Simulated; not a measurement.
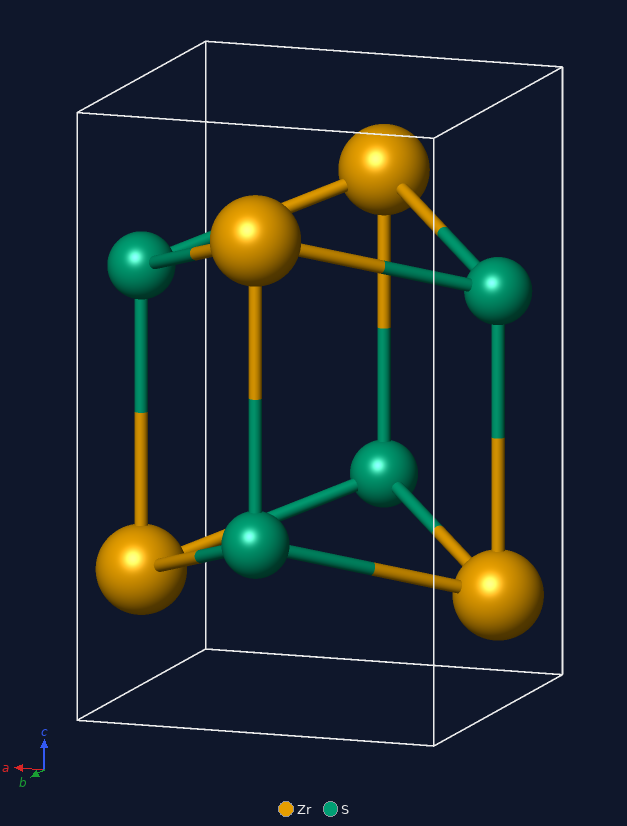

Ball-and-stick drawing of the structure, looking from a general direction. The conventional unit cell is drawn as a box. Cell: a = 3.650 Å, b = 3.650 Å, c = 5.969 Å, α = 90.00°, β = 90.00°, γ = 90.00°.

Notes on the structure:

- The solid is ZrS.
- The atoms follow space group P4/nmm (No. 129); the Bravais lattice is primitive tetragonal.
- The cell has 4 atoms, namely 2 Zr, 2 S.
- The Zr atoms are each bonded to six S at about 2.7 to 3.0 Å. S bonds to six Zr at about 2.7 to 3.0 Å. Not all metal-metal contacts are counted.
- The bonds build a three-dimensional framework.

Origin of the cell: a structure as deposited in the Crystallography Open Database. The cell was then strained or its atoms displaced on purpose. It went into a calculation with the program.

At this level of theory the cell isn't at rest (stretched, at -10 GPa), so its distances can differ from those at equilibrium, the more so the softer the solid.

Run time: the PBE single point behind this (4 atoms in its input) needed 23 s of wall time on one thread (processor not recorded). The command was `dft run input.yaml --threads 1 --pin off --max-ram 1228MiB --backend cpu --events-out ev --progress --plain --runs-dir out`. The program was a development build.
